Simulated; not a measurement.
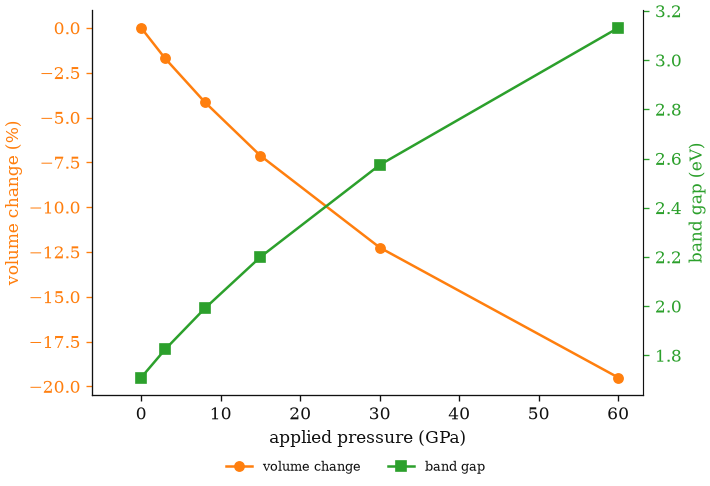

The plot gives the computed volume change and band gap against applied pressure for GaN, space group P6_3mc (No. 186).

Cell as given: a = 3.218 Å, b = 3.218 Å, c = 5.243 Å, α = 90.00°, β = 90.00°, γ = 120.00°; 4 atoms.

Calculation: volume, enthalpy and cell of a crystal along a series of hydrostatic pressures at zero temperature, keeping its symmetry; changes are against the given cell; the k mesh follows the cell and the gap; plane waves with PAW datasets, Γ-centred k mesh. Level: PBE, no spin polarisation.

- wave cutoff: 420 eV
- occupations: Gaussian
- k mesh at zero pressure: 12×12×6
- smearing width at zero pressure: 0.02 eV

The point at applied pressure −3 GPa is left out of the plot. What does the calculation give there?

```json
{"applied pressure (GPa)": "-3", "volume change (%)": "1.85", "band gap (eV)": "1.588"}
```

Time and hardware: 7 timed runs behind this (inputs of 4 atoms) needed 22 to 63 s of wall time each (median 26 s), on one thread of Arm Neoverse V1 or Arm Neoverse V2. For example: PBE cell relaxation, 63 s. The hosts were shared with other jobs. The program was a development build.
